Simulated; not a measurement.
# ErS (Fm-3m): equation of state

Aim: energy against volume of ErS in PBE, for its equilibrium volume and stiffness.

All numbers are computed with an electronic-structure code; they aren't measurements. Logs are shortened: lines on timing, memory, paths and dates and some standing lists are left out, and cuts for length are marked.

## 1. The crystal as given

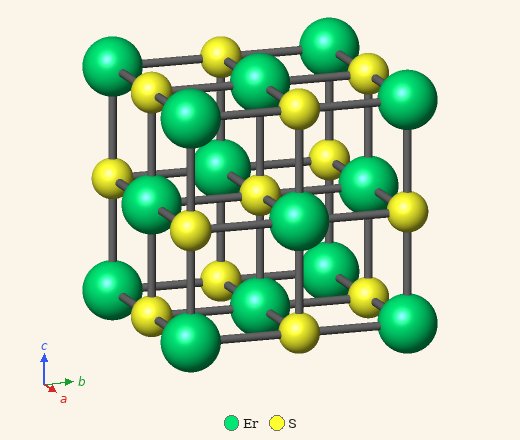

The structure, seen slightly off an axis (erbium green, sulfur yellow).

## 2. Single point, PBE, collinear spin, ferromagnetic start, 18.94 Å³/atom (volume scaled by 0.94)

The input, input.yaml:

```yaml
crystal:
  lattice:
    - [0.0, 2.6654538018, 2.6654538018]
    - [2.6654538018, 0.0, 2.6654538018]
    - [2.6654538018, 2.6654538018, 0.0]
  atoms:
    - { symbol: Er, position: [0.0, 0.0, 0.0], spin: 3.0 }
    - { symbol: S, position: [0.5, 0.5, 0.5] }
hamiltonian:
  xc: pbe
  pseudopotentials: { kind: paw }
magnetization:
  spin_polarized: true
kpoints:
  mp_grid: { grid: [8, 8, 8] }
scf:
  occupations: { method: fermi_dirac, width: 0.05 }
output:
  forces: true
  stress: true
  eigenvalues: true
```

Potentials or basis: built-in PAW.

Started as:

```console
> dft run input.yaml --threads 2 --pin off --max-ram 5120MiB --backend cpu --events-out ev --progress --plain --runs-dir out
```

Log:

```text
Warning: where this run starts from atoms, the 4f shell of Er (site 0, from 0) starts with a moment of 2.52 μB, by Hund's first rule and in the place of the 3.00 μB that the deck gives it, the electrons of either spin spread evenly over its orbitals. The first iterations hold it so, then one of them chooses the order of the orbitals in the run's own bands; that SCF has its whole band count from the start. To start from spheres of the given moment, with no order chosen, type scf.initial_density.shell_occupations: []
Warning: RAYON_NUM_THREADS=2 ignored (pool sized by the plan → 2); use --threads N
Engine: dft, aarch64-unknown-linux-gnu
Pseudopotentials: kind: paw
Pseudopotential: Er, paw, valence charge 22, recommended cutoff 420 eV (normal), Er.paw
Pseudopotential: S, paw, valence charge 6, recommended cutoff 420 eV (normal), S.paw
Functional definition: PBE
  parameter kappa = 0.804
  parameter beta = 0.06672455060314922
  exchange = pbe_x(kappa = kappa, mu = beta*pi^2/3)
  correlation = pbe_c(beta = beta)
Crystal: 2 atoms, lattice volume = 37.874 Å³
Basis set: ecut = 420 eV, 725 PW (Γ), exchange–correlation on 54×54×54 points (8 copies of the dense FFT grid, shifted against one another)
Bands: 20, of which v1, the nominal top of the filled ones, is band 14 counted from 1 (13 counted from 0)
Symmetry: 48 space group operations
Space group: Fm-3m (ITA 225), of the structure as read, at distance tolerance 3.4e-5 Å
Magnetic group: BNS 225.116 (UNI 1618), of the structure as read, at distance tolerance 3.4e-5 Å
k-points: 29 of 512
Non-local potential: Er, projectors of the file, l = 0: 3, l = 1: 2, l = 2: 2, l = 3: 3
Non-local potential: S, projectors of the file, l = 0: 2, l = 1: 2, l = 2: 2
PAW form: soft (Blöchl's): semilocal exchange-correlation on the pseudo side does not see the compensation charge
PAW one-centre angular grid: Er, 590 points (default); XC on 64 Gauss nodes
PAW one-centre angular grid: S, 110 points (default); XC on 64 Gauss nodes
Initial density: superposition of atomic densities (chi_scale 0.1, normalization cell, long waves kept (reshape's long-wave potential 0.00 eV rms))
Initial wavefunctions: pseudopotential atomic-orbital guess
Functional: x = pbe(κ = 0.804, μ = 0.2195149727645171), c = pbe(β = 0.06672455060314922)
SCF iter   1: F=—  HF=-12993.430487 eV  |F-HF|=—  |Δ(HF+E_count)|=         —  Δρ=2.12e-2 (↑1.76e-2 ↓2.12e-2)  dr2=5.93e-1  dr2_m=1.58e-2  M=2.294 μB ∫|m|=2.414 μB  β_m=0.30  ethr=3.10e-3  ⟨swp⟩=5.2  Hψ=5715  notcnv=0
preconditioner: auto → Kerker (q_TF=auto, 2.594 Å⁻¹)  [metal: Δε(μ)=0.004 eV  Ē_g=11.829 eV  σ=0.050 eV  W_gap=0.02  n_scr=14 (ndim 8)  ℏωp=30.8 eV  f_vac=0.000  D(μ)=17.59/eV (n_scr^D=530)]
spin=Collinear: Kerker preconditioning applied to the charge; magnetization (m = ρ↑ − ρ↓) channel mixes plain (no charge-response kernel on spin).
SCF iter   2: F=—  HF=-12993.137515 eV  |F-HF|=—  |Δ(HF+E_count)|=   2.93e-1  Δρ=1.42e-2 (↑1.32e-2 ↓1.42e-2)  dr2=2.71e-1  dr2_m=7.81e-3  M=2.286 μB ∫|m|=2.419 μB  β_m=0.51  ethr=2.12e-3  ⟨swp⟩=2.2  Hψ=1931  notcnv=0  defer=46
SCF iter   3: F=—  HF=-12993.053969 eV  |F-HF|=—  |Δ(HF+E_count)|=   8.35e-2  Δρ=9.52e-3 (↑6.33e-3 ↓9.52e-3)  dr2=1.25e-1  dr2_m=2.18e-3  M=2.256 μB ∫|m|=2.406 μB  β_m=0.45  ethr=9.67e-4  ⟨swp⟩=2.5  Hψ=1897  notcnv=0  defer=46
SCF iter   4: F=—  HF=-12992.949355 eV  |F-HF|=—  |Δ(HF+E_count)|=   1.05e-1  Δρ=2.86e-3 (↑2.86e-3 ↓2.41e-3)  dr2=1.06e-2  dr2_m=3.58e-5  M=2.244 μB ∫|m|=2.422 μB  β_m=0.72  ethr=4.48e-4  ⟨swp⟩=3.0  Hψ=2849  notcnv=0  defer=41
SCF iter   5: F=—  HF=-12992.955363 eV  |F-HF|=—  |Δ(HF+E_count)|=   6.01e-3  Δρ=2.00e-3 (↑7.01e-4 ↓2.00e-3)  dr2=1.17e-3  dr2_m=2.82e-4  M=2.257 μB ∫|m|=2.441 μB  β_m=0.86  ethr=3.77e-5  ⟨swp⟩=2.3  Hψ=2587  notcnv=0  defer=32
SCF iter   6: F=—  HF=-12992.953859 eV  |F-HF|=—  |Δ(HF+E_count)|=         —  Δρ=1.84e-2 (↑1.65e-3 ↓1.84e-2)  dr2=1.52e-2  dr2_m=3.05e-2  M=2.311 μB ∫|m|=2.471 μB  β_m=0.86  ethr=4.19e-6  ⟨swp⟩=2.0  Hψ=1991  notcnv=0  defer=32
Mixer restart at iter 6: flushing history
[... 25 lines left out ...]
SCF iter   7: F=—  HF=-12993.340192 eV  |F-HF|=—  |Δ(HF+E_count)|=         —  Δρ=1.08e-2 (↑1.17e-3 ↓1.08e-2)  dr2=3.55e-2  dr2_m=9.98e-3  M=2.379 μB ∫|m|=2.535 μB  β_m=0.85  ethr=4.20e-6  ⟨swp⟩=3.1  Hψ=6046  notcnv=0  defer=80
Mixer restart at iter 7: flushing history
SCF iter   8: F=—  HF=-12993.377092 eV  |F-HF|=—  |Δ(HF+E_count)|=         —  Δρ=4.08e-3 (↑4.08e-3 ↓3.94e-3)  dr2=1.41e-2  dr2_m=1.60e-5  M=2.376 μB ∫|m|=2.517 μB  β_m=0.85  ethr=4.20e-6  ⟨swp⟩=4.4  Hψ=9081  notcnv=0  defer=58
Mixer restart at iter 8: flushing history
SCF iter   9: F=—  HF=-12993.428910 eV  |F-HF|=—  |Δ(HF+E_count)|=   5.18e-2  Δρ=9.46e-3 (↑7.73e-3 ↓9.46e-3)  dr2=8.40e-2  dr2_m=3.44e-4  M=2.382 μB ∫|m|=2.541 μB  β_m=0.57  ethr=4.20e-6  ⟨swp⟩=6.1  Hψ=10631  notcnv=0  defer=58  recentre
SCF iter  10: F=—  HF=-12993.359385 eV  |F-HF|=—  |Δ(HF+E_count)|=   6.95e-2  Δρ=5.83e-4 (↑5.83e-4 ↓5.06e-4)  dr2=1.94e-4  dr2_m=9.88e-6  M=2.379 μB ∫|m|=2.523 μB  β_m=0.79  ethr=4.20e-6  ⟨swp⟩=4.9  Hψ=9306  notcnv=0  defer=56
SCF iter  11: F=—  HF=-12993.359607 eV  |F-HF|=—  |Δ(HF+E_count)|=   2.22e-4  Δρ=4.64e-4 (↑1.15e-4 ↓4.64e-4)  dr2=6.55e-5  dr2_m=1.47e-5  M=2.379 μB ∫|m|=2.520 μB  β_m=0.89  ethr=6.94e-7  ⟨swp⟩=2.2  Hψ=4709  notcnv=0  defer=56
SCF iter  12: F=—  HF=-12993.359747 eV  |F-HF|=—  |Δ(HF+E_count)|=   1.40e-4  Δρ=2.36e-4 (↑1.04e-4 ↓2.36e-4)  dr2=3.42e-5  dr2_m=1.59e-6  M=2.377 μB ∫|m|=2.517 μB  β_m=0.95  ethr=2.34e-7  ⟨swp⟩=2.0  Hψ=4351  notcnv=0  defer=56
SCF iter  13: F=—  HF=-12993.359774 eV  |F-HF|=—  |Δ(HF+E_count)|=   2.76e-5  Δρ=7.56e-5 (↑1.99e-5 ↓7.56e-5)  dr2=3.57e-6  dr2_m=2.97e-7  M=2.377 μB ∫|m|=2.515 μB  β_m=0.97  ethr=1.22e-7  ⟨swp⟩=2.0  Hψ=4459  notcnv=0  defer=56
SCF iter  14: F=—  HF=-12994.743084 eV  |F-HF|=—  |Δ(HF+E_count)|=         —  Δρ=2.65e-2 (↑3.24e-4 ↓2.65e-2)  dr2=2.75e-2  dr2_m=6.10e-2  M=2.374 μB ∫|m|=2.511 μB  β_m=1.00  ethr=1.27e-8  ⟨swp⟩=2.1  Hψ=4551  notcnv=0  defer=56
Mixer restart at iter 14: flushing history
SCF iter  15: F=—  HF=-12993.331560 eV  |F-HF|=—  |Δ(HF+E_count)|=    1.41e0  Δρ=2.70e-3 (↑1.59e-3 ↓2.70e-3)  dr2=3.25e-3  dr2_m=2.30e-4  M=2.375 μB ∫|m|=2.498 μB  β_m=0.97  ethr=1.79e-4  ⟨swp⟩=3.4  Hψ=5303  notcnv=0  defer=56
SCF iter  16: F=—  HF=-12993.341773 eV  |F-HF|=—  |Δ(HF+E_count)|=   1.02e-2  Δρ=3.95e-3 (↑3.17e-3 ↓3.95e-3)  dr2=1.32e-2  dr2_m=1.08e-4  M=2.380 μB ∫|m|=2.508 μB  β_m=0.97  ethr=1.16e-5  ⟨swp⟩=3.0  Hψ=6845  notcnv=0  defer=58
SCF iter  17: F=—  HF=-12993.332533 eV  |F-HF|=—  |Δ(HF+E_count)|=   9.24e-3  Δρ=1.01e-3 (↑5.73e-4 ↓1.01e-3)  dr2=4.36e-4  dr2_m=4.74e-5  M=2.378 μB ∫|m|=2.500 μB  β_m=0.91  ethr=1.16e-5  ⟨swp⟩=3.0  Hψ=6507  notcnv=0  defer=58
SCF iter  18: F=—  HF=-12993.333431 eV  |F-HF|=—  |Δ(HF+E_count)|=         —  Δρ=4.27e-4 (↑9.80e-5 ↓4.27e-4)  dr2=2.55e-5  dr2_m=1.29e-5  M=2.380 μB ∫|m|=2.503 μB  ethr=1.56e-6  ⟨swp⟩=2.0  Hψ=5168  notcnv=0  defer=58
Mixer restart at iter 18: flushing history
SCF iter  19: F=—  HF=-12993.359776 eV  |F-HF|=—  |Δ(HF+E_count)|=         —  Δρ=6.95e-6 (↑5.67e-6 ↓6.95e-6)  dr2=3.31e-8  dr2_m=4.22e-9  M=2.377 μB ∫|m|=2.515 μB  β_m=0.99  ethr=1.27e-8  ⟨swp⟩=6.5  Hψ=10161  notcnv=0  defer=54
SCF iter  20: F=—  HF=-12993.359776 eV  |F-HF|=—  |Δ(HF+E_count)|=   1.09e-7  Δρ=2.11e-5 (↑1.12e-5 ↓2.11e-5)  dr2=3.07e-7  dr2_m=9.67e-9  M=2.377 μB ∫|m|=2.515 μB  β_m=0.99  ethr=1.18e-10  ⟨swp⟩=3.0  Hψ=7252  notcnv=0  defer=54
SCF iter  21: F=—  HF=-12993.359776 eV  |F-HF|=—  |Δ(HF+E_count)|=   6.17e-8  Δρ=5.59e-6 (↑2.57e-6 ↓5.59e-6)  dr2=1.08e-8  dr2_m=4.08e-9  M=2.377 μB ∫|m|=2.515 μB  β_m=0.99  ethr=1.18e-10  ⟨swp⟩=3.0  Hψ=5345  notcnv=0  defer=54
SCF iter  22: F=—  HF=-12993.359776 eV  |F-HF|=—  |Δ(HF+E_count)|=   1.82e-8  Δρ=5.86e-6 (↑1.63e-6 ↓5.86e-6)  dr2=2.01e-8  dr2_m=1.79e-9  M=2.377 μB ∫|m|=2.515 μB  β_m=1.00  ethr=3.87e-11  ⟨swp⟩=2.0  Hψ=4585  notcnv=0  defer=54
SCF iter  23: F=-12993.359776 eV  HF=-12993.359776 eV  |F-HF|=1.78e-8  |Δ(HF+E_count)|=   1.29e-8  Δρ=7.79e-6 (↑8.64e-7 ↓7.79e-6)  dr2=2.10e-8  dr2_m=4.40e-9  M=2.377 μB ∫|m|=2.515 μB  ethr=3.87e-11  ⟨swp⟩=5.2  Hψ=12078  notcnv=0
SCF 2 converged in 23 iterations: F = -12993.359776 eV  dr2 = 2.10e-8
SCF converged after 23 iterations
Magnetization: 2.3766 μB (15.1883 up, 12.8117 down)
Absolute magnetization: 2.5098 μB (∫|ρ↑−ρ↓|, with the PAW one-centre terms)
Spin contamination: 0.0640 ħ² per cell (⟨S²⟩ above its minimum at these occupations)
Per-site moments (μB) at R_I (Å): [(2.436271102350036, 1.0994996932425), (-0.0075168107439697205, 1.0994996932425)]
Free energy (F): -12993.359776 eV
Harris-Foulkes:  -12993.359776 eV  (|F-HF|=1.78e-8)
Internal energy: -12993.319824 eV  (E = F + TS)
E sigma→0 (E₀):  -12993.339800 eV
Entropy (-TS):   -0.039952 eV (-19.976 meV/atom)
Fermi energy:    15.221307 eV
--- Per-component energies (eV) ---
  E_band       = 110.317264
  E_kinetic    = 495.095858
  E_local      = -4480.859293  (includes V_loc(G=0)·N_el)
  E_nonlocal   = 697.647899
  E_hartree    = 1928.910699
  E_xc         = -297.313863
  E_vxc        = -322.224805  (∫ρ·V_xc dr)
  E_paw        = -7728.294715  (= ΣΔE_a)
  E_vpaw       = -137.176368  (= ΣTr[D̂ρ^β])
  E_aug_tail   = 0.000002  (compensation charges beyond the density's cutoff)
  E_ewald      = -3608.506411
  E_smearing   = -0.039952  (= −TS)
  E_closure    = 0.000000  (closes the sum)
  Σ components = -12993.359776   (vs F -12993.359776, Δ=0.00e0)
--- Forces (eV/Å), atoms counted from 1 ---
  atom   1  Er    -0.00000000    -0.00000000    -0.00000000
  atom   2  S      0.00000000     0.00000000     0.00000000
  max |Σ_I F_I| component: 2.56e-30 eV/Å
--- Stress (GPa, compression-positive) ---
       12.573977      -0.014812       0.014812
       -0.014812      12.573977      -0.014812
        0.014812      -0.014812      12.573977
  P = ⅓ Tr σ = 12.5740 GPa (125.740 kbar)
--- Band table (eV; the first three rows and the last of 130) ---
  k-point 0 ↑: bands = ["-34.2688", "-8.3135", "-8.3054", "-8.3054", "0.1727", "11.4626", "11.4626", "11.6036", "12.4462", "12.9282", "12.9282", "13.1741", "13.6633", "13.6633", "13.8710", "15.9804", "15.9804", "15.9830", "17.0250", "17.0250"]
  k-point 1 ↑: bands = ["-34.2656", "-8.3952", "-8.3185", "-8.3114", "0.3979", "11.0070", "11.3205", "11.4152", "12.4149", "12.7460", "12.8153", "13.1532", "13.3204", "13.3881", "13.5451", "16.2143", "16.3680", "16.3700", "17.8661", "17.8711"]
  k-point 2 ↑: bands = ["-34.2578", "-8.5982", "-8.3330", "-8.3259", "0.9657", "9.7857", "10.9196", "10.9561", "12.3637", "12.4875", "12.5463", "13.1128", "13.1356", "13.2133", "13.2427", "16.6266", "17.3457", "17.3457", "19.7388", "19.7447"]
  k-point 64 ↓: bands = ["-33.1835", "-7.9472", "-7.9053", "-7.7055", "1.3465", "9.9420", "10.3712", "10.9308", "14.1857", "14.2790", "14.2968", "14.4443", "14.9788", "15.3244", "15.4117", "16.0474", "19.9813", "20.0616", "20.4195", "20.8173"]
```

It took 21 s on 2 threads of Arm Neoverse V2, shared host; peak memory 0.38 GiB.

What came out:

| Quantity | Value |
| --- | --- |
| Free energy | -12993.3598 eV |
| Pressure | 12.6 GPa |
| Band gap on the k mesh | none (metal or under the smearing width) |
| Net moment | 2.38 μB per cell |
| Absolute moment | 2.51 μB per cell |
| Site moments | Er +2.44; S -0.01 μB |

Caveat: the magnetic or orbital state may not be the lowest; spin-orbit coupling is left out, which moves the levels of the heavy elements; without U or exact exchange the open f shell lies at the Fermi level, which spoils levels, moments and volumes.

[end of part 1 of 2]
